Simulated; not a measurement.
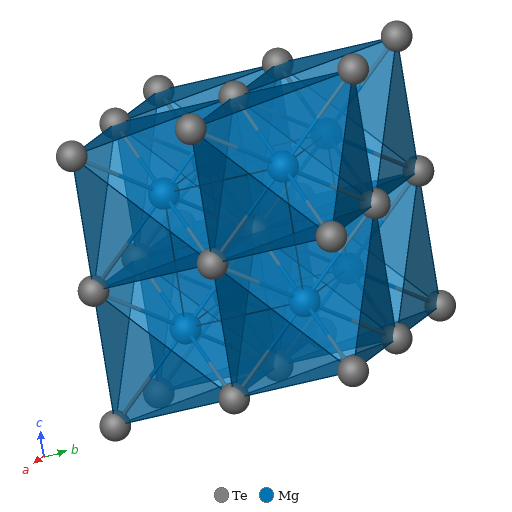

System: MgTe, space group Fm-3m (No. 225). The picture shows the cell.

Input of the run:
```
crystal:
  lattice:
    - [0.0, 2.97239522, 2.97239522]
    - [2.97239522, 0.0, 2.97239522]
    - [2.97239522, 2.97239522, 0.0]
  atoms:
    - { symbol: Te, position: [0.5, 0.5, 0.5] }
    - { symbol: Mg, position: [0.0, 0.0, 0.0] }
hamiltonian:
  xc: pbesol
  pseudopotentials: { kind: paw }
kpoints:
  mp_grid: { grid: [6, 6, 6] }
scf:
  occupations: { method: fixed }
output:
  forces: true
  stress: true
elastic:
  mode: relaxed_ion
  stencil: two_point
```

Launched with:
```bash
dft run input.yaml --threads 2 --pin off --max-ram 5632MiB --backend cpu --events-out ev --progress --plain --runs-dir out
```

Method: plane-wave DFT, no spin polarisation; elastic constants in Voigt order on the axes of the given cell. Level: PBEsol.

k mesh 6×6×6; occupations fixed; potentials built-in PAW; wave cutoff 420 eV; density cutoff 1680 eV; program settings xc grid level 2, xc grid task forces.

Predict the Young's modulus as a function of direction in the xy, xz and yz planes.

Over all directions E runs from 74 to 80 GPa, a ratio of 1.09, so the solid is nearly isotropic. E is 80 GPa along x, y and z alike, and 74 GPa along the body diagonal x + y + z. The Hill averages are K = 46 GPa and G = 31 GPa; K/G = 1.47.

Stiffness matrix C (GPa), Voigt order:
|  | xx | yy | zz | yz | xz | xy |
| --- | --- | --- | --- | --- | --- | --- |
| xx | 90.4 | 23.9 | 23.9 | 0.0 | 0.0 | 0.0 |
| yy | 23.9 | 90.4 | 23.9 | 0.0 | 0.0 | 0.0 |
| zz | 23.9 | 23.9 | 90.4 | 0.0 | 0.0 | 0.0 |
| yz | 0.0 | 0.0 | 0.0 | 30.0 | 0.0 | 0.0 |
| xz | 0.0 | 0.0 | 0.0 | 0.0 | 30.0 | 0.0 |
| xy | 0.0 | 0.0 | 0.0 | 0.0 | 0.0 | 30.0 |

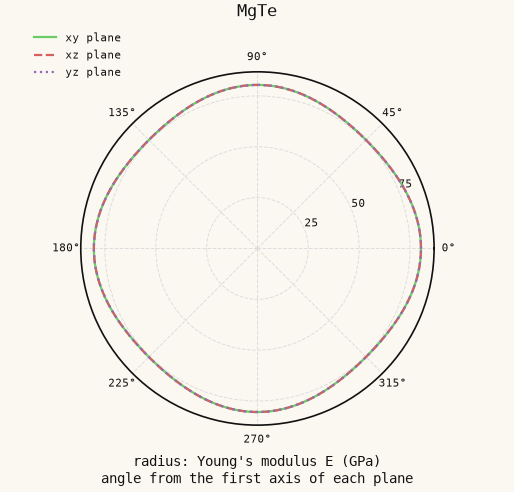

The PBEsol elastic-constant run behind this (2 atoms in its input) took 4.6 s on 2 threads of Arm Neoverse V1, with a peak memory of 0.34 GiB. The host was shared, and the program was a development build.
